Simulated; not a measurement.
Structure data:

```
W Se
1.0
     3.23594    0.00000    0.00000
    -1.61797    2.80240    0.00000
     0.00000    0.00000   22.75221
W Se
2 4
Direct
  0.66667 0.33333 0.63712
  0.33333 0.66667 0.36288
  0.33333 0.66667 0.71022
  0.66667 0.33333 0.42190
  0.33333 0.66667 0.57810
  0.66667 0.33333 0.28978
```

Question: What would you see if this were drawn?

Answer: Formula: WSe2. The cell comprises 2 formula units: 2 W, 4 Se. The coordination shell of W holds six Se in a distorted trigonal prismatic arrangement at 2.30 to 2.50 Å. Se bonds to three W in a trigonal pyramidal arrangement at 2.30 to 2.50 Å. Some metal-metal contacts may not be counted. The contacts within bonding distance build WSe2 layers parallel to (001).

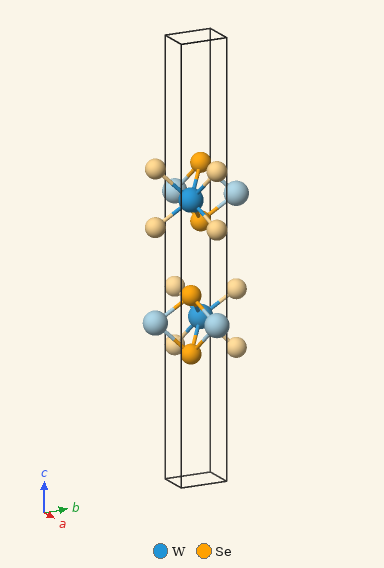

Crystal structure, ball-and-stick style, seen slightly off an axis. The parallelepiped is the simulation cell. Bonds that leave the box are completed with the atoms at their other ends, in fainter colours.

Starting structure: a structure listed in the Materials Project. The cell was then strained or its atoms displaced on purpose. It was run through an electronic-structure code as a DFT input.

At this level of theory the cell isn't at rest (compressed, at 18 GPa and forces up to 8.5 eV/Å), so its distances can differ from those at equilibrium, the more so the softer the solid.

Timing: the PBE single point behind this (6 atoms in its input) took 18 s on one thread (processor not recorded). The program was a development build.
